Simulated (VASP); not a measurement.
**Run report: V, geometry relaxation (part 2 of 2)**

V (Im-3m, 1 atom in the cell); Kohn-Sham DFT of a periodic cell, r2SCAN, VASP PAW PBE potentials, recommended, spin-polarised (VASP 6.6.1); cutoff 600 eV, 12×12×12 k-mesh, methfessel-paxton of 0.1 eV, collinear spins. The structure derives from an entry of the Crystallography Open Database.

Geometry of the input (Å; fractional positions):
```
-1.5144  1.5144  1.5144
1.5144  -1.5144  1.5144
1.5144  1.5144  -1.5144
V  0.0000  0.0000  0.0000
```

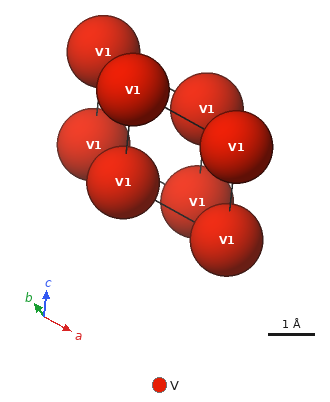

The geometry at step 2 of the log (spheres-only view of the cell of the calculation, seen slightly off an axis; atoms are numbered from 1 in the order of the input).

Parts of OUTCAR, continued:
```
 -----------------------------------------------------------------------------
  energy-cutoff  :      600.00
  volume of cell :       13.89
      direct lattice vectors                 reciprocal lattice vectors
    -1.514350000  1.514350000  1.514350000     0.000000000  0.330174662  0.330174662
     1.514350000 -1.514350000  1.514350000     0.330174662  0.000000000  0.330174662
     1.514350000  1.514350000 -1.514350000     0.330174662  0.330174662  0.000000000

 POSITION                                       TOTAL-FORCE (eV/Angst)
 -----------------------------------------------------------------------------------
      0.00000      0.00000      0.00000        -0.000000     -0.000000      0.000000
 -----------------------------------------------------------------------------------
    total drift:                                0.000000      0.000000      0.000000

  FREE ENERGIE OF THE ION-ELECTRON SYSTEM (eV)
  ---------------------------------------------------
  free  energy   TOTEN  =       -14.1164190570 eV

  energy  without entropy=      -14.1149853671  energy(sigma->0) =      -14.11594116

--------------------------------------- Ionic step        2  -------------------------------------------

 number of electron      12.9999998 magnetization       0.1776860

 E-fermi :  10.2642     XC(G=0): -14.3561     alpha+bet :-19.5989

 val. band max:       10.2609575444   @ k =  -0.2500   0.3333   0.0833
 cond. band min:      10.3252972347   @ k =   0.0833   0.0833   0.0000
 fundamental gap:      0.0643396904
 Fermi energy:        10.2641943655

 spin component 1

 k-point     1 :       0.0000    0.0000    0.0000
  band No.  band energies     occupation
      1     -56.0734      1.00000
      2     -28.1405      1.00000
      3     -28.1405      1.00000
      4     -28.1405      1.00000
      5       3.0595      1.00000
      6      10.6395     -0.00000
      7      10.6395     -0.00000
      8      10.6395     -0.00000
      9      13.0382      0.00000
     10      13.0382      0.00000
     11      31.8278      0.00000

 k-point     2 :       0.0833    0.0000    0.0000
  band No.  band energies     occupation
      1     -56.0569      1.00000
      2     -28.2170      1.00000
      3     -28.1634      1.00000
      4     -28.1411      1.00000
      5       3.3648      1.00000
      6      10.5058     -0.00167
      7      10.6050     -0.00001
      8      10.8586     -0.00000
      9      12.8869      0.00000
     10      13.0459      0.00000
     11      31.3571      0.00000

 k-point     3 :       0.1667    0.0000    0.0000
  band No.  band energies     occupation
      1     -56.0118      1.00000
      2     -28.4232      1.00000
      3     -28.2254      1.00000
      4     -28.1429      1.00000
      5       4.2172      1.00000
      6      10.1561      1.03160
      7      10.4315     -0.01974
      8      11.4842     -0.00000
      9      12.6452      0.00000
     10      13.0796      0.00000
     11      29.8988      0.00000

 k-point     4 :       0.2500    0.0000    0.0000
  band No.  band energies     occupation
      1     -55.9497      1.00000
      2     -28.6984      1.00000
      3     -28.3092      1.00000
      4     -28.1453      1.00000
      5       5.3869      1.00000
      6       9.7103      1.00000
      7      10.1599      1.02899
      8      12.4174      0.00000
      9      12.6287      0.00000
     10      13.1582      0.00000
     11      27.5473      0.00000

 k-point     5 :       0.3333    0.0000    0.0000
  band No.  band energies     occupation
      1     -55.8869      1.00000
      2     -28.9669      1.00000
      3     -28.3921      1.00000
      4     -28.1478      1.00000
      5       6.3516      1.00000
      6       9.2955      1.00000
      7      10.3325      0.04607
      8      12.8016      0.00000
      9      13.2773      0.00000
     10      13.4721      0.00000
     11      24.8194      0.00000

 [... the levels of 18 k-points are left out ...]

 k-point    24 :       0.4167    0.0833    0.0833
  band No.  band energies     occupation
      1     -55.8185      1.00000
      2     -29.1551      1.00000
      3     -28.5264      1.00000
      4     -28.2202      1.00000
      5       7.1791      1.00000
      6       8.8053      1.00000
      7      10.9273     -0.00000
      8      13.1051      0.00000
      9      13.4615      0.00000
     10      16.1320      0.00000
     11      21.3195      0.00000

 [... further k-points ...]

 spin component 2

 k-point     1 :       0.0000    0.0000    0.0000
  band No.  band energies     occupation
      1     -55.8928      1.00000
      2     -27.9594      1.00000
      3     -27.9594      1.00000
      4     -27.9594      1.00000
      5       3.1656      1.00000
      6      10.9011     -0.00000
      7      10.9011     -0.00000
      8      10.9012     -0.00000
      9      13.1102      0.00000
     10      13.1102      0.00000
     11      31.9423      0.00000

 k-point     2 :       0.0833    0.0000    0.0000
  band No.  band energies     occupation
      1     -55.8764      1.00000
      2     -28.0359      1.00000
      3     -27.9821      1.00000
      4     -27.9601      1.00000
      5       3.4710      1.00000
      6      10.7660     -0.00000
      7      10.8636     -0.00000
      8      11.1198     -0.00000
      9      12.9602      0.00000
     10      13.1189      0.00000
     11      31.4650      0.00000

 k-point     3 :       0.1667    0.0000    0.0000
  band No.  band energies     occupation
      1     -55.8313      1.00000
      2     -28.2419      1.00000
      3     -28.0437      1.00000
      4     -27.9621      1.00000
      5       4.3247      1.00000
      6      10.4128     -0.02828
      7      10.6681     -0.00000
      8      11.7442     -0.00000
      9      12.7348      0.00000
     10      13.1553      0.00000
     11      30.0038      0.00000

 k-point     4 :       0.2500    0.0000    0.0000
  band No.  band energies     occupation
      1     -55.7692      1.00000
      2     -28.5169      1.00000
      3     -28.1270      1.00000
      4     -27.9648      1.00000
      5       5.5004      1.00000
      6       9.9628      1.00009
      7      10.3511     -0.00565
      8      12.6756      0.00000
      9      12.7506      0.00000
     10      13.2378      0.00000
     11      27.6653      0.00000

 k-point     5 :       0.3333    0.0000    0.0000
  band No.  band energies     occupation
      1     -55.7066      1.00000
      2     -28.7852      1.00000
      3     -28.2094      1.00000
      4     -27.9676      1.00000
      5       6.4832      1.00000
      6       9.5446      1.00000
      7      10.4728     -0.00600
      8      12.9451      0.00000
      9      13.3614      0.00000
     10      13.7282      0.00000
     11      24.9580      0.00000

 [... the levels of 18 k-points are left out ...]

 k-point    24 :       0.4167    0.0833    0.0833
  band No.  band energies     occupation
      1     -55.6382      1.00000
      2     -28.9732      1.00000
      3     -28.3437      1.00000
      4     -28.0401      1.00000
      5       7.3384      1.00000
      6       9.0442      1.00000
      7      11.0704     -0.00000
      8      13.2386      0.00000
      9      13.5508      0.00000
     10      16.3358      0.00000
     11      21.4937      0.00000

 [... further k-points ...]

------------------------ aborting loop because EDIFF is reached ----------------------------------------

  FORCE on cell =-STRESS in cart. coord.  units (eV):
  Direction    XX          YY          ZZ          XY          YZ          ZX
  --------------------------------------------------------------------------------------
  -------------------------------------------------------------------------------------
  Total        0.5902796      0.5902796      0.5902796      0.0000000      0.0000000     -0.0000000
  in kB       73.6317644     73.6317644     73.6317644      0.0000000      0.0000000     -0.0000000
  external PRESSURE =      73.6317644 kB  Pullay stress =       0.0000000 kB

 VOLUME and BASIS-vectors are now :
 -----------------------------------------------------------------------------
  energy-cutoff  :      600.00
  volume of cell :       12.84
      direct lattice vectors                 reciprocal lattice vectors
    -1.475302445  1.475302445  1.475302445     0.000000000  0.338913558  0.338913558
     1.475302445 -1.475302445  1.475302445     0.338913558  0.000000000  0.338913558
     1.475302445  1.475302445 -1.475302445     0.338913558  0.338913558  0.000000000

 POSITION                                       TOTAL-FORCE (eV/Angst)
 -----------------------------------------------------------------------------------
      1.47530      1.47530      1.47530        -0.000000     -0.000000      0.000000
 -----------------------------------------------------------------------------------
    total drift:                               -0.000000     -0.000000      0.000000

  FREE ENERGIE OF THE ION-ELECTRON SYSTEM (eV)
  ---------------------------------------------------
  free  energy   TOTEN  =       -14.1129145425 eV

  energy  without entropy=      -14.1138067493  energy(sigma->0) =      -14.11321194

--------------------------------------- Ionic step        3  -------------------------------------------

 number of electron      12.9999999 magnetization       0.1802526

------------------------ aborting loop because EDIFF is reached ----------------------------------------

  FORCE on cell =-STRESS in cart. coord.  units (eV):
  Direction    XX          YY          ZZ          XY          YZ          ZX
  --------------------------------------------------------------------------------------
  -------------------------------------------------------------------------------------
  Total       -0.1162477     -0.1162477     -0.1162477     -0.0000000      0.0000000     -0.0000000
  in kB      -13.8879130    -13.8879130    -13.8879130     -0.0000000      0.0000000     -0.0000000
  external PRESSURE =     -13.8879130 kB  Pullay stress =       0.0000000 kB

 VOLUME and BASIS-vectors are now :
 -----------------------------------------------------------------------------
  energy-cutoff  :      600.00
  volume of cell :       13.41
      direct lattice vectors                 reciprocal lattice vectors
    -1.496692887  1.496692887  1.496692887     0.000000000  0.334069871  0.334069871
     1.496692887 -1.496692887  1.496692887     0.334069871  0.000000000  0.334069871
     1.496692887  1.496692887 -1.496692887     0.334069871  0.334069871  0.000000000

 POSITION                                       TOTAL-FORCE (eV/Angst)
 -----------------------------------------------------------------------------------
      0.00000      0.00000      0.00000         0.000000     -0.000000     -0.000000
 -----------------------------------------------------------------------------------
    total drift:                                0.000000      0.000000     -0.000000

  FREE ENERGIE OF THE ION-ELECTRON SYSTEM (eV)
  ---------------------------------------------------
  free  energy   TOTEN  =       -14.1230834042 eV

  energy  without entropy=      -14.1243129369  energy(sigma->0) =      -14.12349325

--------------------------------------- Ionic step        4  -------------------------------------------

 number of electron      12.9999998 magnetization       0.2003808

 Free energy of the ion-electron system (eV)
  ---------------------------------------------------
  ext. energy  EPLUGINS =         0.00000000
  ---------------------------------------------------
  free energy    TOTEN  =       -14.12350876 eV

  energy without entropy =      -14.12442440  energy(sigma->0) =      -14.12381397

 E-fermi :   9.8095     XC(G=0): -14.1360     alpha+bet :-18.9036

 val. band max:        9.8057847127   @ k =   0.0833   0.0833   0.0833
 cond. band min:       9.8176106621   @ k =  -0.2500   0.2500   0.1667
 fundamental gap:      0.0118259494
 Fermi energy:         9.8094729548

 spin component 1

 k-point     1 :       0.0000    0.0000    0.0000
  band No.  band energies     occupation
      1     -56.6009      1.00000
      2     -28.7336      1.00000
      3     -28.7336      1.00000
      4     -28.7336      1.00000
      5       2.6751      1.00000
      6      10.1366     -0.00002
      7      10.1366     -0.00002
      8      10.1366     -0.00002
      9      12.4689      0.00000
     10      12.4689      0.00000
     11      31.0835      0.00000

 k-point     2 :       0.0833    0.0000    0.0000
  band No.  band energies     occupation
      1     -56.5865      1.00000
      2     -28.8017      1.00000
      3     -28.7541      1.00000
      4     -28.7341      1.00000
      5       2.9703      1.00000
      6      10.0104     -0.00777
      7      10.1046     -0.00012
      8      10.3452     -0.00000
      9      12.3267      0.00000
     10      12.4762      0.00000
     11      30.5661      0.00000

 k-point     3 :       0.1667    0.0000    0.0000
  band No.  band energies     occupation
      1     -56.5473      1.00000
      2     -28.9854      1.00000
      3     -28.8100      1.00000
      4     -28.7354      1.00000
      5       3.7985      1.00000
      6       9.6796      1.03469
      7       9.9442     -0.03351
      8      10.9409     -0.00000
      9      12.0946      0.00000
     10      12.5077      0.00000
     11      29.0174      0.00000

 k-point     4 :       0.2500    0.0000    0.0000
  band No.  band energies     occupation
      1     -56.4934      1.00000
      2     -29.2310      1.00000
      3     -28.8855      1.00000
      4     -28.7373      1.00000
      5       4.9501      1.00000
      6       9.2567      1.00000
      7       9.6854      1.03542
      8      11.8294      0.00000
      9      12.0686      0.00000
     10      12.5806      0.00000
     11      26.6020      0.00000

 k-point     5 :       0.3333    0.0000    0.0000
  band No.  band energies     occupation
      1     -56.4390      1.00000
      2     -29.4711      1.00000
      3     -28.9602      1.00000
      4     -28.7392      1.00000
      5       5.9420      1.00000
      6       8.8623      1.00000
      7       9.8216      0.39824
      8      12.2238      0.00000
      9      12.6907      0.00000
     10      12.8328      0.00000
     11      23.8559      0.00000

 [... the levels of 18 k-points are left out ...]

 k-point    24 :       0.4167    0.0833    0.0833
  band No.  band energies     occupation
      1     -56.3798      1.00000
      2     -29.6393      1.00000
      3     -29.0799      1.00000
      4     -28.8036      1.00000
      5       6.8164      1.00000
      6       8.3920      1.00000
      7      10.3690     -0.00000
      8      12.5116      0.00000
      9      12.8607      0.00000
     10      15.3859      0.00000
     11      20.3740      0.00000

 [... further k-points ...]

 spin component 2

 k-point     1 :       0.0000    0.0000    0.0000
  band No.  band energies     occupation
      1     -56.3875      1.00000
      2     -28.5187      1.00000
      3     -28.5187      1.00000
      4     -28.5186      1.00000
      5       2.7648      1.00000
      6      10.4555     -0.00000
      7      10.4555     -0.00000
      8      10.4556     -0.00000
      9      12.5435      0.00000
     10      12.5435      0.00000
     11      31.1947      0.00000

 k-point     2 :       0.0833    0.0000    0.0000
  band No.  band energies     occupation
      1     -56.3732      1.00000
      2     -28.5867      1.00000
      3     -28.5390      1.00000
      4     -28.5192      1.00000
      5       3.0604      1.00000
      6      10.3272     -0.00000
      7      10.4194     -0.00000
      8      10.6637     -0.00000
      9      12.4026      0.00000
     10      12.5519      0.00000
     11      30.6686      0.00000

 k-point     3 :       0.1667    0.0000    0.0000
  band No.  band energies     occupation
      1     -56.3340      1.00000
      2     -28.7705      1.00000
      3     -28.5944      1.00000
      4     -28.5208      1.00000
      5       3.8907      1.00000
      6       9.9912     -0.01377
      7      10.2297     -0.00000
      8      11.2579     -0.00000
      9      12.1906      0.00000
     10      12.5868      0.00000
     11      29.1180      0.00000

 k-point     4 :       0.2500    0.0000    0.0000
  band No.  band energies     occupation
      1     -56.2801      1.00000
      2     -29.0161      1.00000
      3     -28.6693      1.00000
      4     -28.5231      1.00000
      5       5.0513      1.00000
      6       9.5623      1.00131
      7       9.9093     -0.02493
      8      12.1442      0.00000
      9      12.2060      0.00000
     10      12.6648      0.00000
     11      26.7222      0.00000

 k-point     5 :       0.3333    0.0000    0.0000
  band No.  band energies     occupation
      1     -56.2257      1.00000
      2     -29.2561      1.00000
      3     -28.7434      1.00000
      4     -28.5254      1.00000
      5       6.0710      1.00000
      6       9.1626      1.00000
      7       9.9729     -0.02147
      8      12.3893      0.00000
      9      12.7808      0.00000
     10      13.1451      0.00000
     11      24.0051      0.00000

 [... the levels of 18 k-points are left out ...]

 k-point    24 :       0.4167    0.0833    0.0833
  band No.  band energies     occupation
      1     -56.1665      1.00000
      2     -29.4243      1.00000
      3     -28.8632      1.00000
      4     -28.5899      1.00000
      5       6.9912      1.00000
      6       8.6774      1.00000
      7      10.5152     -0.00000
      8      12.6649      0.00000
      9      12.9576      0.00000
     10      15.6244      0.00000
     11      20.5735      0.00000

 [... further k-points ...]

------------------------ aborting loop because EDIFF is reached ----------------------------------------

  FORCE on cell =-STRESS in cart. coord.  units (eV):
  Direction    XX          YY          ZZ          XY          YZ          ZX
  --------------------------------------------------------------------------------------
  -------------------------------------------------------------------------------------
  Total       -0.0010364     -0.0010364     -0.0010364      0.0000000      0.0000000     -0.0000000
  in kB       -0.1246979     -0.1246979     -0.1246979      0.0000000      0.0000000     -0.0000000
  external PRESSURE =      -0.1246979 kB  Pullay stress =       0.0000000 kB

 VOLUME and BASIS-vectors are now :
 -----------------------------------------------------------------------------
  energy-cutoff  :      600.00
  volume of cell :       13.32
      direct lattice vectors                 reciprocal lattice vectors
    -1.493173433  1.493173433  1.493173433     0.000000000  0.334857284  0.334857284
     1.493173433 -1.493173433  1.493173433     0.334857284  0.000000000  0.334857284
     1.493173433  1.493173433 -1.493173433     0.334857284  0.334857284  0.000000000

 POSITION                                       TOTAL-FORCE (eV/Angst)
 -----------------------------------------------------------------------------------
      1.49317      1.49317      1.49317        -0.000000      0.000000      0.000000
 -----------------------------------------------------------------------------------
    total drift:                               -0.000000     -0.000000      0.000000

  FREE ENERGIE OF THE ION-ELECTRON SYSTEM (eV)
  ---------------------------------------------------
  free  energy   TOTEN  =       -14.1235087593 eV

  energy  without entropy=      -14.1244243969  energy(sigma->0) =      -14.12381397

 reached required accuracy - stopping structural energy minimisation

 total charge

# of ion       s       p       d       tot
------------------------------------------
    1        2.342   6.241   3.059  11.641

 magnetization (x)

# of ion       s       p       d       tot
------------------------------------------
    1        0.002   0.005   0.175   0.182
```

CONTCAR:
```
V
   1.00000000000000
    -1.4931734329576680    1.4931734329576680    1.4931734329576680
     1.4931734329576680   -1.4931734329576680    1.4931734329576680
     1.4931734329576680    1.4931734329576680   -1.4931734329576680
  V
     1
Direct
     1.0000000000000000    1.0000000000000000    1.0000000000000000

  0.00000000E+00  0.00000000E+00  0.00000000E+00
```

Trajectory as extended XYZ (Å, eV, eV/Å), 4 frames, from step=0 to step=3:
```
1
Lattice="-1.5144 1.5144 1.5144 1.5144 -1.5144 1.5144 1.5144 1.5144 -1.5144" Properties=species:S:1:pos:R:3:forces:R:3 step=0 energy=-14.11642
V     0.0000    0.0000    0.0000    0.0000   0.0000   0.0000
1
Lattice="-1.4753 1.4753 1.4753 1.4753 -1.4753 1.4753 1.4753 1.4753 -1.4753" Properties=species:S:1:pos:R:3:forces:R:3 step=1 energy=-14.11291
V     1.4753    1.4753    1.4753    0.0000   0.0000   0.0000
1
Lattice="-1.4967 1.4967 1.4967 1.4967 -1.4967 1.4967 1.4967 1.4967 -1.4967" Properties=species:S:1:pos:R:3:forces:R:3 step=2 energy=-14.12308
V     0.0000    0.0000    0.0000    0.0000   0.0000   0.0000
1
Lattice="-1.4932 1.4932 1.4932 1.4932 -1.4932 1.4932 1.4932 1.4932 -1.4932" Properties=species:S:1:pos:R:3:forces:R:3 step=3 energy=-14.12351
V     1.4932    1.4932    1.4932    0.0000   0.0000   0.0000
```

The command was `mpirun -np 1 vasp_std > vasp.out`.
